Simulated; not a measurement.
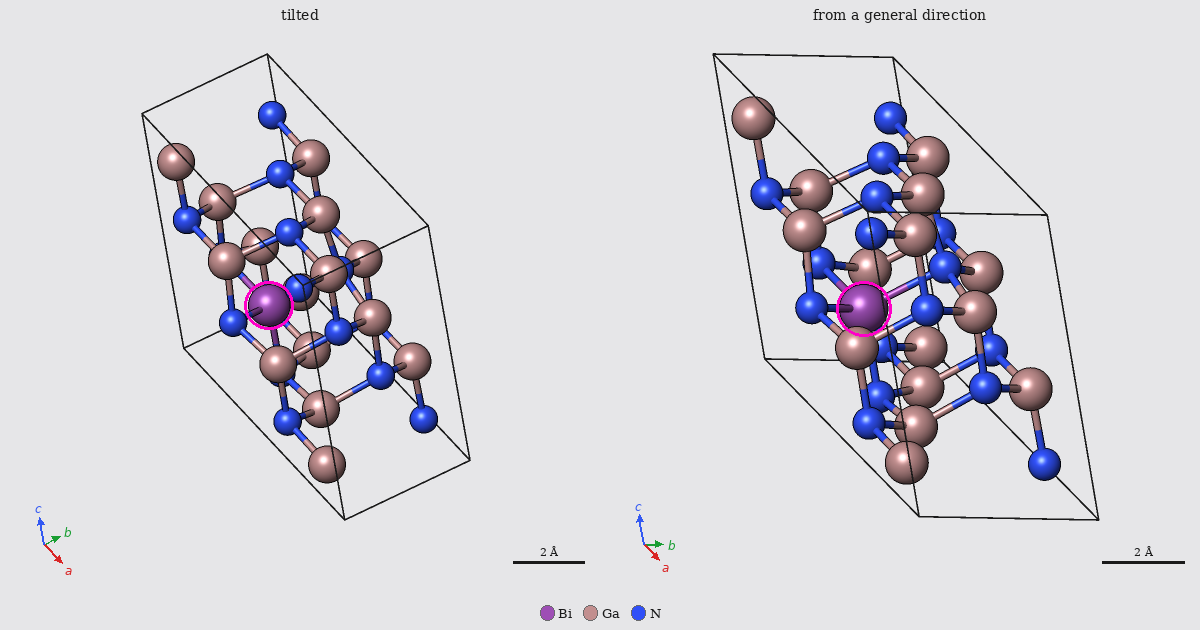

Ball-and-stick representation of a periodic structure, projected slightly off an axis and from a general direction. Atoms at the boundary of the supercell (the box) are drawn once for each face, edge or corner they touch. The host is GaN, in a cell of 32 sites, and the cell is neutral. A ring marks the defect's site.

Question: Identify the point defect.

Answer: Bismuth on a gallium site (a substitutional impurity). It is bonded to four N in a tetrahedral arrangement at about 2.3 Å.

The atoms were relaxed in the host's cell with the program, DFT PBE, scalar-relativistic, plane waves, PAW.

The PBE relaxation behind this (32 atoms in its input) needed 70 s of wall time on 4 threads of Arm Neoverse V2, with a peak memory of 1.5 GiB. The machine was shared, so the time is rough. The program was a development build.
